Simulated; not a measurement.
A series of calculations on TiAl3

**1. One mode**

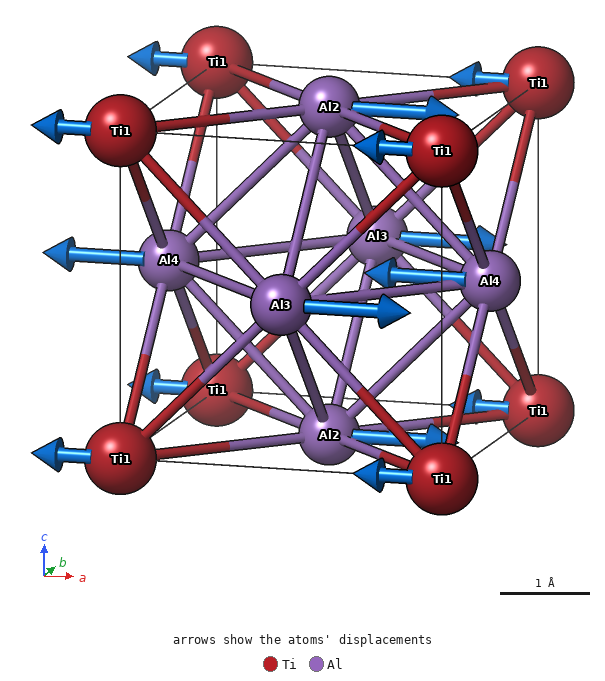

One vibrational mode of crystalline TiAl3 relaxed at 11 GPa at the zone centre. The blue arrows give the relative displacements of the atoms. A ball-and-stick model of the cell of the calculation, seen slightly off an axis.

Method: DFT LDA, scalar-relativistic, plane waves, PAW.

The input:
```yaml
crystal:
  lattice:
    - [3.8099961015, 0.0, 0.0]
    - [0.0, 3.8099961015, 0.0]
    - [0.0, 0.0, 3.8099961015]
  atoms:
    - { symbol: Ti, position: [0.0, 0.0, 0.0] }
    - { symbol: Al, position: [0.5, 0.5, 0.0] }
    - { symbol: Al, position: [0.5, 0.0, 0.5] }
    - { symbol: Al, position: [0.0, 0.5, 0.5] }
basis:
  ecutwfc: 420
kpoints:
  mp_grid: { grid: [12, 12, 12] }
hamiltonian:
  xc: lda
scf:
  occupations: { method: fermi_dirac, width: 0.15 }
output:
  eigenvalues: true
phonons:
  method: dfpt
  eigenvectors: true
```

Run as
```bash
dft run input.yaml --threads 1 --pin off --max-ram 3072MiB --backend cpu --events-out ev --progress --plain --runs-dir out
```

The frequencies depend somewhat on the k-mesh and the smearing.

What mode is this, and where does it lie in the spectrum?

This is the T₁u mode (triply degenerate; one member of the set is drawn) at 408 cm⁻¹, the highest optical level, infrared-active by symmetry. All motion is along a; the kinetic energy is shared as Al 83 %, Ti 17 %. The crystal is a metal, so free carriers screen the infrared response.

**2. One mode**

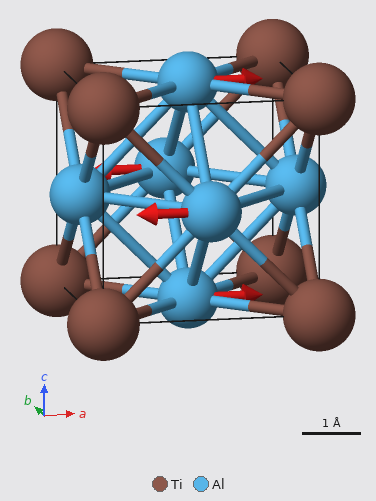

One vibrational mode of a crystal of TiAl$_{3}$ relaxed at 5 GPa at the zone centre. The red arrows are the displacements of the atoms (eigenvector over the root of the mass), of arbitrary overall length and sign. Style: ball-and-stick. Shown: the cell of the calculation, slightly off an axis.

Level of theory: DFT LDA, scalar-relativistic, plane waves, PAW. Set-up: plane-wave cutoff 420 eV; k-point mesh 12 × 12 × 12; occupations fermi dirac; smearing width 0.15 eV; target pressure 5 GPa; no spin polarisation.

The frequencies depend somewhat on the k-mesh and the smearing.

Give the symmetry, activity and frequency of this mode.

Answer. This is the T₂u mode (triply degenerate; one member of the set is drawn) at 8.98 THz, optical level 2 of 3, counted from below, silent by symmetry (neither infrared- nor Raman-active). The Ti atoms stay at rest; all motion is along a; atoms of one kind move against one another, with no net shift of their sublattice.

**3. Softest mode**

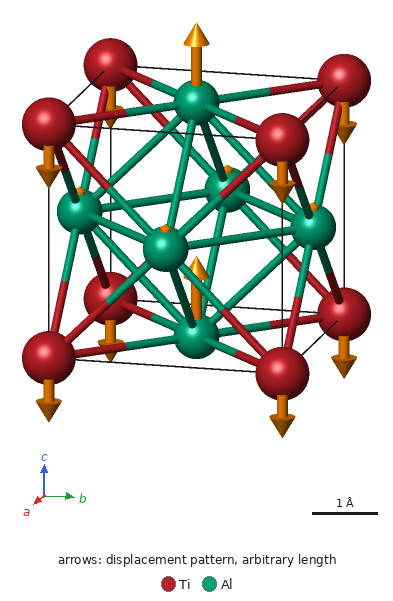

The lowest optical mode of crystalline TiAl3 relaxed at 22 GPa, space group Pm-3m (No. 221), at the zone centre. The orange arrows give the relative displacements of the atoms. The picture is a ball-and-stick view of the cell of the calculation, seen slightly off an axis.

These are results of an electronic-structure code, DFT LDA, scalar-relativistic, plane waves, PAW, not measurements. (plane-wave cutoff 420 eV; k-point mesh 12 × 12 × 12; occupations fermi dirac; smearing width 0.15 eV; target pressure 22 GPa; no spin polarisation)

The frequencies depend somewhat on the k-mesh and the smearing.

### Is the structure stable against all modes at this point?

Yes: this softest mode has a real frequency, and so have all others here. That speaks for this wave vector alone: the rest of the zone wasn't checked in this run. This is the T₁u mode (triply degenerate; one member of the set is drawn) at 40.6 meV, the lowest optical level, infrared-active by symmetry. All motion is along c; the kinetic energy is shared as Al 54 %, Ti 46 %. The crystal is a metal, so free carriers screen the infrared response.

Time and hardware: 3 timed runs behind this (LDA phonon) took 3.2 to 4.1 min of wall time each, on one thread of Intel Xeon at 2.5 GHz (Skylake/Cascade Lake). The hosts were shared with other jobs. The program was a development build.
